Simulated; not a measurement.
## Energy of SbO2 along a strain of the cell

System: SbO2 (C2/c, 12 atoms in the cell).
Method: DFT LDA, scalar-relativistic, plane waves, PAW, no spin polarisation.

The 7 runs differ only in the geometry, by a strain of the cell at fixed fractional positions. Against run 4, the strain is εxx = 0.07 η, εxz = −0.26 η and εzz = η. The structure derives from an entry of the Crystallography Open Database.

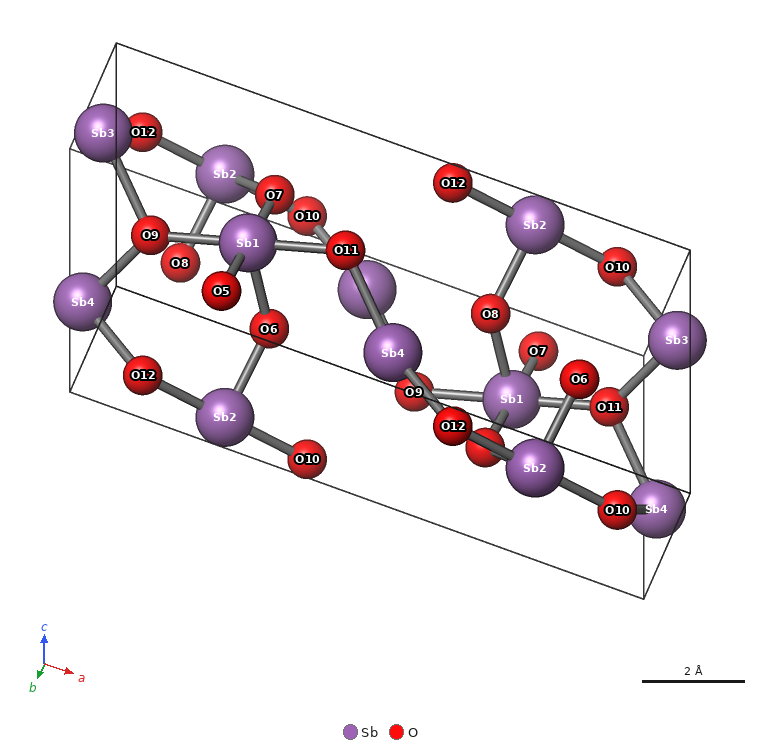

Figure 1. The structure of run 4 (ball-and-stick view of the cell 2 times as large as that of the calculation, set on its symmetry axes, seen at an oblique angle; atoms are numbered from 1 in the order of the input).

**Input of run 4**
```yaml
crystal:
  lattice:
    - [6.0145060841, -2.4139249724, -0.1098669963]
    - [6.0145060841, 2.4139249724, -0.1098669963]
    - [-1.4485024622, 0.0, 5.1370624273]
  atoms:
    - { symbol: Sb, position: [0.0, 0.5, 0.5] }
    - { symbol: Sb, position: [0.5, 0.0, 0.0] }
    - { symbol: Sb, position: [0.7230605762, 0.2769394238, 0.75] }
    - { symbol: Sb, position: [0.2769394238, 0.7230605762, 0.25] }
    - { symbol: O, position: [0.1296698832, 0.2464925075, 0.1657783029] }
    - { symbol: O, position: [0.7535074925, 0.8703301168, 0.3342216971] }
    - { symbol: O, position: [0.8703301168, 0.7535074925, 0.8342216971] }
    - { symbol: O, position: [0.2464925075, 0.1296698832, 0.6657783029] }
    - { symbol: O, position: [0.6809516018, 0.5060604272, 0.4682999042] }
    - { symbol: O, position: [0.4939395728, 0.3190483982, 0.0317000958] }
    - { symbol: O, position: [0.3190483982, 0.4939395728, 0.5317000958] }
    - { symbol: O, position: [0.5060604272, 0.6809516018, 0.9682999042] }
basis:
  ecutwfc: 520.0
kpoints:
  mp_grid: { grid: [6, 6, 6] }
hamiltonian:
  xc: lda
scf:
  occupations: { method: gaussian, width: 0.05 }
output:
  forces: true
  stress: true
  eigenvalues: true
```

Command:
```bash
dft run input.yaml --threads 4 --pin off --max-ram 8192MiB --backend cpu --events-out ev --progress --plain --runs-dir out
```

Lattice vectors (Å) and fractional positions of run 4:
```
   6.014506   -2.413925   -0.109867
   6.014506    2.413925   -0.109867
  -1.448502    0.000000    5.137062
Sb -0.000000  0.500000  0.500000
Sb  0.500000 -0.000000 -0.000000
Sb  0.723061  0.276939  0.750000
Sb  0.276939  0.723061  0.250000
O   0.129670  0.246493  0.165778
O   0.753507  0.870330  0.334222
O   0.870330  0.753507  0.834222
O   0.246493  0.129670  0.665778
O   0.680952  0.506060  0.468300
O   0.493940  0.319048  0.031700
O   0.319048  0.493940  0.531700
O   0.506060  0.680952  0.968300
```

Run 3 differs from it as follows:
```diff
-    - [6.0145060841, -2.4139249724, -0.1098669963]
-    - [6.0145060841, 2.4139249724, -0.1098669963]
-    - [-1.4485024622, 0.0, 5.1370624273]
+    - [5.9994770444, -2.4139249724, -0.0537075169]
+    - [5.9994770444, 2.4139249724, -0.0537075169]
+    - [-1.397868324, 0.0, 4.9478562704]
```

**Results, with one run withheld**

```tsv
run	strain parameter η (%)	free energy per atom, from the lowest run given (meV)	pressure (GPa)	gap on the mesh (eV)
1	−10.3034	194.31	30.99	2.75
2	−6.8658	79.06	18.05	2.70
3	−3.4376	?	?	?
4	0.0000	0.00	−0.23	2.45
5	3.4376	16.79	−6.55	2.27
6	6.8658	60.94	−11.46	2.07
7	10.3034	126.72	−15.25	1.78
```

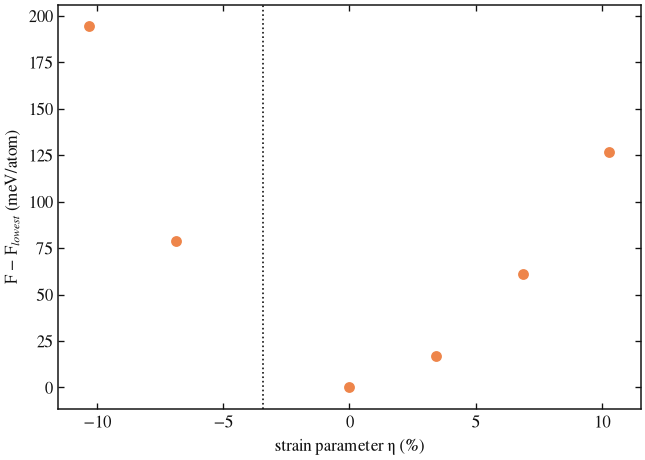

Figure 2. Free energy per atom of the runs given; the dotted line marks run 3.

What should run 3 give?

A cubic polynomial in the coordinate, fitted to the 6 runs given, misses them by at most 0.76 meV per atom. With x = η − 0.5729, it reads F = −0.09533 + 1.9597 x + 1.4587 x² − 0.033312 x³ (meV per atom). At run 3 it gives 17.66 meV per atom, and the run itself gives 17.92. The fit has its minimum at η = −0.0840 %. The gap on the mesh goes, without turning, from 2.75 eV in run 1 to 1.78 eV in run 7; run 3 has 2.58 eV. These are gaps of this functional on this mesh, which can miss the band edges; they aren't the measured gap.

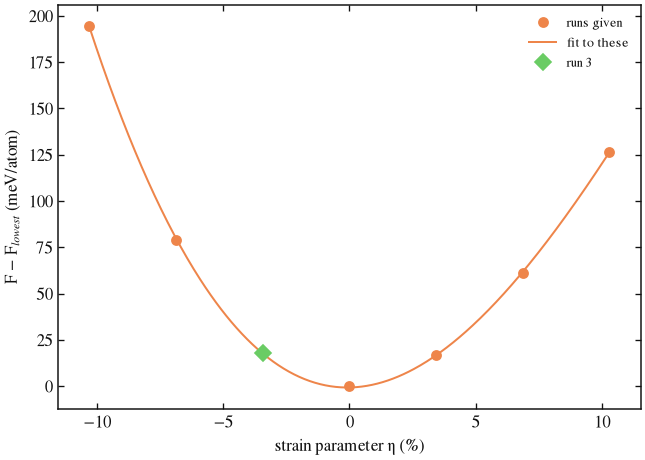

Figure 3. The fit and the withheld run.

**Output, shortened to warnings, some set-up lines, iterations and results (run 3)**
```
Basis set: ecut = 520 eV, 3813 PW (Γ)
Symmetry: 4 space group operations
k-points: 68 of 216
Initial density: superposition of atomic densities (neutral atoms: chi_scale 0, normalization atom), corrected by the library's trained network
[...]
SCF iter   1: F=—  HF=-29781.981084 eV  |F-HF|=—  |Δ(HF+E_count)|=         —  Δρ=1.73e-2  dr2=3.46e-1  ethr=1.77e-3  ⟨swp⟩=6.0  Hψ=18414  notcnv=0  defer=34
SCF iter   2: F=—  HF=-29781.894383 eV  |F-HF|=—  |Δ(HF+E_count)|=   8.67e-2  Δρ=6.25e-3  dr2=4.58e-2  ethr=3.21e-4  ⟨swp⟩=2.9  Hψ=7442  notcnv=0  defer=330
SCF iter   3: F=—  HF=-29781.880980 eV  |F-HF|=—  |Δ(HF+E_count)|=   1.34e-2  Δρ=1.28e-3  dr2=1.58e-3  ethr=4.24e-5  ⟨swp⟩=2.0  Hψ=6241  notcnv=0  defer=126
SCF iter   4: F=—  HF=-29781.880567 eV  |F-HF|=—  |Δ(HF+E_count)|=   4.12e-4  Δρ=1.44e-4  dr2=2.37e-5  ethr=1.47e-6  ⟨swp⟩=2.2  Hψ=6222  notcnv=0  defer=126
SCF iter   5: F=—  HF=-29781.880535 eV  |F-HF|=—  |Δ(HF+E_count)|=   3.20e-5  Δρ=4.31e-5  dr2=2.22e-6  ethr=2.19e-8  ⟨swp⟩=2.0  Hψ=7820  notcnv=0  defer=126
SCF iter   6: F=-29781.880535 eV  HF=-29781.880535 eV  |F-HF|=2.34e-8  |Δ(HF+E_count)|=   2.65e-7  Δρ=7.58e-6  dr2=5.62e-8  ethr=9.26e-11  ⟨swp⟩=9.7  Hψ=21831  notcnv=0
SCF 1 converged in 6 iterations: F = -29781.880535 eV  dr2 = 5.62e-8
SCF converged after 6 iterations
Free energy (F): -29781.880535 eV
Harris-Foulkes:  -29781.880535 eV  (|F-HF|=2.34e-8)
Internal energy: -29781.880535 eV  (E = F + TS)
E sigma→0 (E₀):  -29781.880535 eV
Fermi energy:    11.724018 eV
--- Per-component energies (eV) ---
  E_band       = -504.319512
  E_kinetic    = 2249.752751
  E_local      = -8220.979974  (includes V_loc(G=0)·N_el)
  E_nonlocal   = 1891.728907
  E_hartree    = 3514.713806
  E_xc         = -1134.414982
  E_vxc        = -1139.920447  (∫ρ·V_xc dr)
  E_paw        = -18908.091938  (= ΣΔE_a)
  E_vpaw       = -2314.340625  (= ΣTr[D̂ρ^β])
  E_aug_tail   = 0.006198  (compensation charges beyond the density's cutoff)
  E_ewald      = -9177.605970
  E_core_change = 3.010666  (= ΣΔE_core)
  E_smearing   = -0.000000  (= −TS)
  E_closure    = 0.000000  (closes the sum)
  Σ components = -29781.880535   (vs F -29781.880535, Δ=0.00e0)
--- Forces (eV/Å), atoms counted from 1 ---
  atom   1  Sb    -0.00000000     0.00000000     0.00000000
  atom   2  Sb     0.00000000     0.00000000     0.00000000
  atom   3  Sb     0.00000000    -0.60556121     0.00000000
  atom   4  Sb     0.00000000     0.60556121    -0.00000000
  atom   5  O     -0.12290923    -0.08942585    -0.65051241
  atom   6  O      0.12290923    -0.08942585     0.65051241
  atom   7  O      0.12290923     0.08942585     0.65051241
  atom   8  O     -0.12290923     0.08942585    -0.65051241
  atom   9  O      0.21307815    -0.11070173     0.09579431
  atom  10  O     -0.21307815    -0.11070173    -0.09579431
  atom  11  O     -0.21307815     0.11070173    -0.09579431
  atom  12  O      0.21307815     0.11070173     0.09579431
  max |Σ_I F_I| component: 1.39e-17 eV/Å
--- Stress (GPa, compression-positive) ---
        3.108807       0.000000      -0.098283
        0.000000       6.345405      -0.000000
       -0.098283      -0.000000      14.078264
  P = ⅓ Tr σ = 7.8442 GPa (78.442 kbar)
```

Run times: 7 timed runs behind this (LDA single point; inputs of 12 atoms) took 9.4 to 14 s of wall time each (median 10 s), on 4 threads of Intel Xeon Platinum 8259CL (Skylake/Cascade Lake). The hosts were shared, so the times are rough. The program was a development build.
